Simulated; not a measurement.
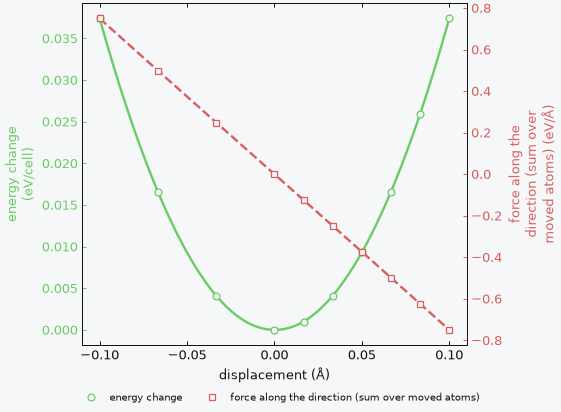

**Figure.** Energy change and force along the direction (sum over moved atoms) against displacement for Cu, space group I4/mmm (No. 139).

The points at displacement −0.0667, 0.0333 and 0.1 follow from computed ones by symmetry.

The energy rises on both sides of the starting structure, which is therefore the lowest of these points. The energy change is 0.0374 eV/cell at displacement −0.1000 Å and 0.0374 eV/cell at 0.1000 Å; the lowest computed point is at displacement 0.0000 Å (0.0000 eV/cell), in a single well. The force along the direction (sum over moved atoms) falls from 0.75 eV/Å at displacement −0.1000 Å to −0.75 eV/Å at 0.1000 Å, and changes sign near 0.000 Å. The harmonic force constant k (E = k x²/2 near the start) is 7.46 eV/Å².

How it was computed, with an electronic-structure code: one atom of a crystal moved along a line, all else fixed, by plane-wave density functional theory with PAW datasets, free energies less that of the undisturbed cell; scalar-relativistic. Level: PBEsol, no spin polarisation.

| setting | value |
| --- | --- |
| wave cutoff | 420 eV |
| k mesh | 12×12×12 |
| occupations | Gaussian |
| smearing width | 0.15 eV |
| k shift | (0, 0, 0) (mesh steps) |
| start | as given |
| moved atom | 1 |
| direction | (0, 0, 1) (Cartesian unit vector) |

The given structure:
```
CELL_PARAMETERS angstrom
-2.88559 -2.88559 2.75216
2.88559 2.88559 2.75216
-2.88559 2.88559 -2.75216
ATOMIC_POSITIONS crystal
Cu 0.50000 0.00000 0.50000
Cu 0.00000 0.00000 0.50000
Cu 0.50000 0.00000 0.00000
Cu 0.00000 0.00000 0.00000
Cu 0.50000 0.50000 0.50000
Cu 0.00000 0.50000 0.50000
Cu 0.50000 0.50000 0.00000
Cu 0.00000 0.50000 0.00000
```

Keep in mind: reference crystal is not relaxed.

Run times: 7 of the runs behind this (PBEsol single point; inputs of 8 atoms) took 24 to 38 s of wall time each (median 27 s), on 2 threads of Intel Xeon 6975P-C (Granite Rapids). Launch command: `dft run input.yaml --threads 2 --pin off --max-ram 5120MiB --backend cpu --events-out ev --progress --plain --runs-dir out`. The hosts were shared, and the program was a development build.
